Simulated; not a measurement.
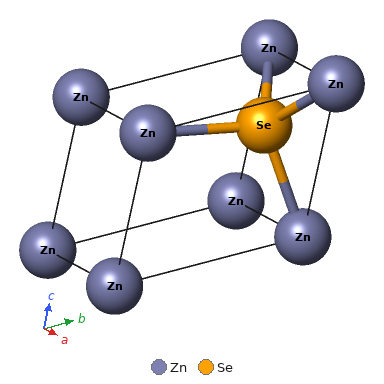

System: ZnSe, space group F-43m (No. 216). The picture shows the cell.

Input file:
```
crystal:
  lattice:
    - [0.0, 2.6704388882, 2.6704388882]
    - [2.6704388882, 0.0, 2.6704388882]
    - [2.6704388882, 2.6704388882, 0.0]
  atoms:
    - { symbol: Zn, position: [0.0, 0.0, 0.0] }
    - { symbol: Se, position: [0.75, 0.75, 0.75] }
basis:
  ecutwfc: 420
kpoints:
  mp_grid: { grid: [10, 10, 10] }
hamiltonian:
  xc: pbesol
scf:
  occupations: { method: fixed }
output:
  forces: true
  stress: true
  eigenvalues: true
  polarization: {}
elastic:
  mode: relaxed_ion
  stencil: two_point
```

Command:
```bash
dft run input.yaml --threads 1 --pin off --max-ram 3072MiB --backend cpu --events-out ev --progress --plain --runs-dir out
```

Method: proper piezoelectric stress tensor of an insulator from Berry phases at small strains, Voigt columns xx yy zz yz xz xy, Cartesian axes of the cell vectors; plane waves with PAW datasets, Γ-centred k mesh. Level: PBEsol, no spin polarisation.

wave cutoff 420 eV; k mesh 10×10×10; occupations fixed; pressure 15 GPa; ions relaxed; strain amplitude 0.002.

What does the calculation give for the piezoelectric tensor e in Voigt notation?

The largest components, equal in size at 0.342 C/m², are e14, e25 and e36. Three components exceed 1 % of the largest: e14 = −0.342, e25 = −0.342, e36 = −0.342 C/m².

```json
{"": "x", "xx": "0.000", "yy": "0.000", "zz": "0.000", "yz": "-0.342", "xz": "0.000", "xy": "0.000"}
{"": "y", "xx": "0.000", "yy": "0.000", "zz": "0.000", "yz": "0.000", "xz": "-0.342", "xy": "0.000"}
{"": "z", "xx": "0.000", "yy": "0.000", "zz": "0.000", "yz": "0.000", "xz": "0.000", "xy": "-0.342"}
```

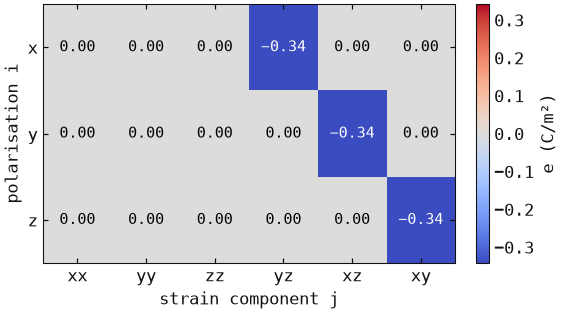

Timing: the PBEsol elastic-constant run behind this (2 atoms in its input) took 2 min of wall time on one thread of Intel Xeon Platinum 8488C (Sapphire Rapids), with a peak memory of 0.64 GiB. The host was shared, so the time is rough. The program was a development build.
